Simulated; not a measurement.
**Al₈Ga₈N₁₅O (cell with a defect): density, localisation and related maps**

Input file:

```
crystal:
  lattice:
    - [-6.3365469572, 0.0, -4.4631407452]
    - [6.3365469572, 0.0, -4.4631407452]
    - [0.0, -6.3365469572, 4.4631407452]
  atoms:
    - { symbol: Al, position: [1.0, 0.75, 0.25], spin: 0.2 }
    - { symbol: Al, position: [0.25, 0.0, 0.75], spin: 0.2 }
    - { symbol: Al, position: [0.25, 0.5, 0.25] }
    - { symbol: Al, position: [0.75, 0.0, 0.25] }
    - { symbol: Al, position: [1.0, 0.25, 0.75] }
    - { symbol: Al, position: [0.5, 0.75, 0.75] }
    - { symbol: Al, position: [0.5, 0.25, 0.25] }
    - { symbol: Al, position: [0.75, 0.5, 0.75] }
    - { symbol: Ga, position: [0.75, 0.75, 0.5], spin: 0.2 }
    - { symbol: Ga, position: [0.0, 0.0, 0.0] }
    - { symbol: Ga, position: [0.0, 0.5, 0.5], spin: 0.2 }
    - { symbol: Ga, position: [0.5, 0.0, 0.5] }
    - { symbol: Ga, position: [0.75, 0.25, 0.0] }
    - { symbol: Ga, position: [0.25, 0.75, 0.0] }
    - { symbol: Ga, position: [0.25, 0.25, 0.5] }
    - { symbol: Ga, position: [0.5, 0.5, 0.0] }
    - { symbol: O, position: [0.0058625417, 0.7558625417, 0.5], spin: 0.2 }
    - { symbol: "N", position: [0.2558625417, 0.0058625417, 0.0] }
    - { symbol: "N", position: [0.2558625417, 0.5058625417, 0.5] }
    - { symbol: "N", position: [0.7558625417, 0.0058625417, 0.5] }
    - { symbol: "N", position: [0.0058625417, 0.2558625417, 0.0] }
    - { symbol: "N", position: [0.5058625417, 0.7558625417, 0.0] }
    - { symbol: "N", position: [0.5058625417, 0.2558625417, 0.5] }
    - { symbol: "N", position: [0.7558625417, 0.5058625417, 0.0] }
    - { symbol: "N", position: [0.9941374583, 0.9941374583, 0.25] }
    - { symbol: "N", position: [0.2441374583, 0.2441374583, 0.75] }
    - { symbol: "N", position: [0.2441374583, 0.7441374583, 0.25] }
    - { symbol: "N", position: [0.7441374583, 0.2441374583, 0.25] }
    - { symbol: "N", position: [0.9941374583, 0.4941374583, 0.75] }
    - { symbol: "N", position: [0.4941374583, 0.9941374583, 0.75] }
    - { symbol: "N", position: [0.4941374583, 0.4941374583, 0.25] }
    - { symbol: "N", position: [0.7441374583, 0.7441374583, 0.75] }
  host:
    lattice:
      - [3.1682734786, 0.0, 0.0]
      - [0.0, 3.1682734786, 0.0]
      - [0.0, 0.0, 4.4631407452]
    atoms:
      - { symbol: Al, position: [0.5, 0.5, 0.5] }
      - { symbol: Ga, position: [0.0, 0.0, 0.0] }
      - { symbol: "N", position: [0.5, 0.0, 0.7382749166] }
      - { symbol: "N", position: [0.0, 0.5, 0.2617250834] }
basis:
  ecutwfc: 420
  xc_grid: 2
kpoints:
  mp_grid: { grid: [2, 2, 2], shift: [0.5, 0.5, 0.5] }
hamiltonian:
  xc: pbe
scf:
  occupations: { method: gaussian, width: 0.01 }
output:
  forces: true
  stress: false
  eigenvalues: true
  populations: true
  charged_corrections:
    defect_position: [0.00586254, 0.75586254, 0.5]
    epsilon: [[9.6244, 0.0, 0.0], [0.0, 9.6244, 0.0], [0.0, 0.0, 9.6691]]
  write_density: true
  write_potential: true
  elf: true
  volumetric_format: npy
magnetization:
  spin_polarized: true
relax:
  adjacent_minimum: "off"
  f_tol: 0.025
  max_steps: 45
```

Command:

```sh
dft run input.yaml --threads 4 --pin off --max-ram 6144MiB --backend cpu --events-out ev --progress --plain --runs-dir out
```

The fields are those of the relaxed geometry.

Spin-polarised.

Computed with an electronic-structure code, DFT PBE, scalar-relativistic, plane waves, PAW.

The density is the valence pseudo-density of a PAW calculation; it isn't the true density close to the nuclei.

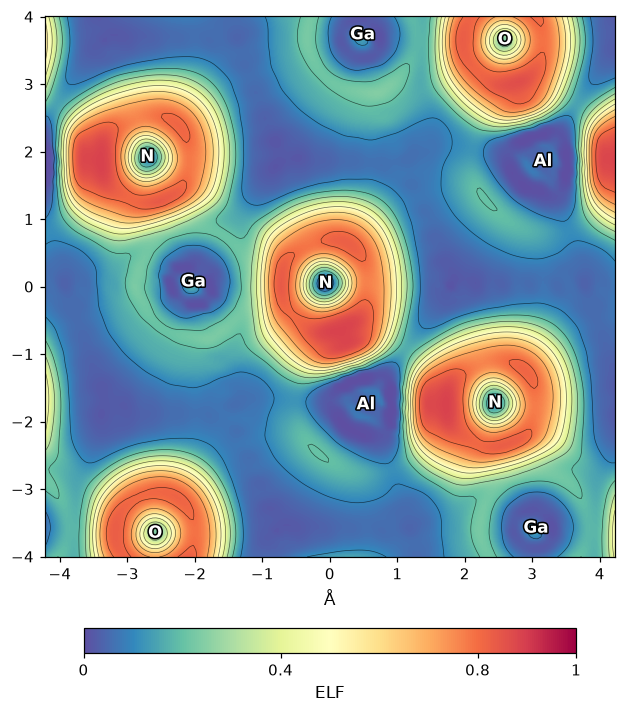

Figure 1. ELF on the (100) plane of the calculation cell.

**Describe what can be read from this map.**

- The plane passes through Al, Ga, O and N nuclei.
- Al–N (1.90 Å): the ELF peaks at about 0.90 between the atoms; a shared but strongly polarised pair.
- Al–O (1.89 Å): the ELF peaks at about 0.85 in the valence shell of O, 0.6 Å from its nucleus, and is about 0.80 at the midpoint.
- Ga–N (1.96 Å): the ELF peaks at about 0.85 in the valence shell of N, 0.7 Å from its nucleus, and is about 0.45 at the midpoint.
- Ga–O (2.11 Å): the ELF peaks at about 0.85 in the valence shell of O, 0.6 Å from its nucleus, and is about 0.25 at the midpoint; no localised pair shows between them.

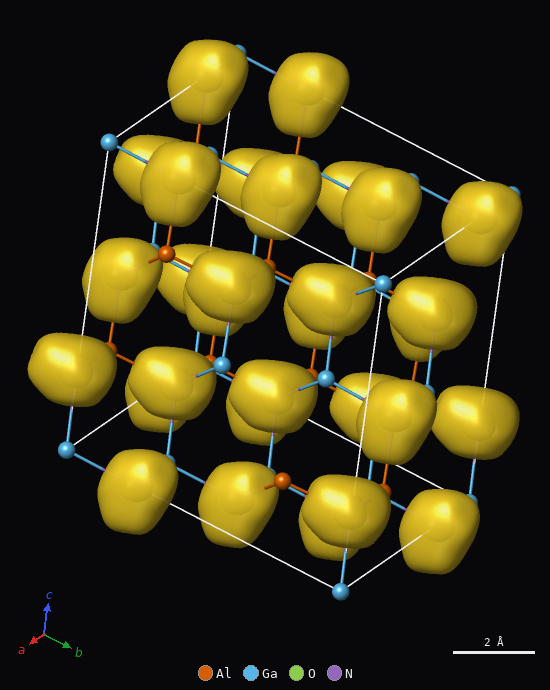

Figure 2. Isosurface of the ELF at 0.65 (yellow), seen slightly off an axis. Only the valence region is drawn (cores and ρ < 0.01 e/Å³ removed). Sticks mark near contacts.

**What do the ELF domains correspond to?**

The ELF exceeds this value in 15 regions on N in which the atom's valence shell and bonds are merged and one region on O in which the atom's valence shell and bonds are merged, counted in one cell of 32 atoms. Any copies at cell faces, edges or corners count once.


Al–N (1.89 Å): the ELF peaks at about 0.90 between the atoms (a shared but strongly polarised pair).

Cost: the PBE relaxation behind this (32 atoms in its input) took 2.5 min of wall time on 4 threads of Arm Neoverse N1, with a peak memory of 1.3 GiB. The machine was shared, so the time is rough. The program was a development build.
